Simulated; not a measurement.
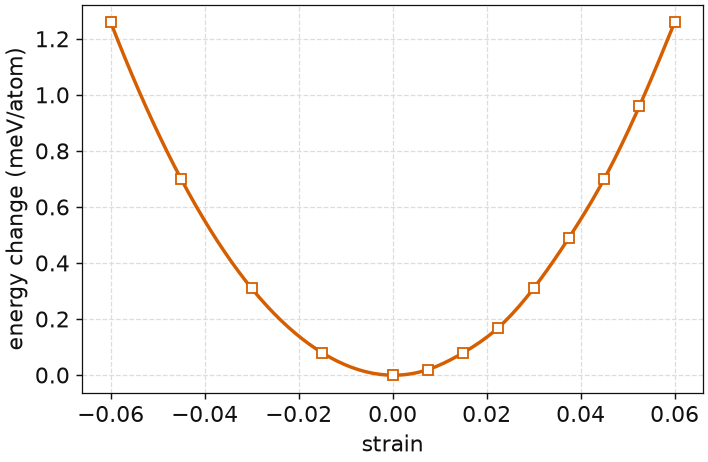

The figure shows the energy change against strain.

Method: homogeneous strain of a crystal along one Voigt pattern with engineering shear, fractional coordinates fixed, by plane-wave density functional theory with PAW datasets, free energies less that of the undisturbed cell, pressure positive in compression; scalar-relativistic. Level: PBEsol, no spin polarisation.

> For which of these solids was it computed?
A. Si, P6_3/mmc (No. 194), 13.9 Å³/atom, strain pattern [1, 1, 0, 0, 0, 0]
B. AgCl, Fm-3m (No. 225), 21.3 Å³/atom, strain pattern [0, 0, 0, 0, 1, 0]
C. CuS, Fm-3m (No. 225), 14.5 Å³/atom, strain pattern [1, 1, 0, 0, 0, 0]

B, AgCl: energy change from 0.00 meV/atom to 1.26 meV/atom. The others give: CuS, energy change from −9.71 meV/atom to 19.03 meV/atom; Si, energy change from 0.00 meV/atom to 91.63 meV/atom.

For AgCl, limits of the calculation: reference crystal is not relaxed.

For CuS, limits of the calculation: no spin polarisation, a magnetic state may lie lower; reference crystal is not relaxed.

For Si, limits of the calculation: reference crystal is not relaxed.

Cost: 24 of the runs behind this (PBEsol single point; inputs of 2 atoms) took 1.2 to 9.6 s of wall time each (median 3.1 s), on one thread (processor not recorded). The program was a development build.
